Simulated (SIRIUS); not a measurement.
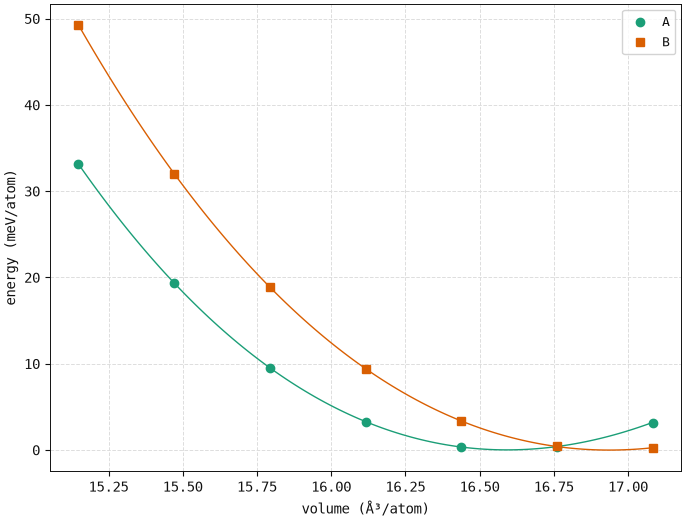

The figure compares two calculations of the energy against volume, each curve from its own zero. The first is for Al, space group Im-3m (No. 229).

The cell holds 1 atom.

Method: all-electron LAPW DFT, no spin polarisation; energies at scaled volumes of the given cell, shape and fractions fixed, counted from the fit's minimum, third-order Birch-Murnaghan fit (SIRIUS 7.12.0). Level: PBEsol.

- k mesh: 12×12×12
- occupations: Fermi–Dirac
- smearing width: 0.05 eV
- potentials: all electron FP LAPW
- program settings: basis apw+lo standard, gk cutoff 3.41 1/bohr, pw cutoff 20 1/bohr

In the second, the level changes from PBEsol to PBE.

### Which of A and B is the second calculation, and what did the change do?

B. The equilibrium volume rises from 16.59 to 16.94 Å³/atom (+2.1 %) and the bulk modulus falls from 73.5 to 70.3 GPa (−4.4 %).

V0 and the bulk modulus come from third-order Birch–Murnaghan fits.

Wall time of the runs: PBEsol equation of state, 72 s; PBE equation of state, 73 s. They ran on one thread of Arm Neoverse V2. Each time covers all that its run computed. The hosts were shared with other jobs, which can slow a run.
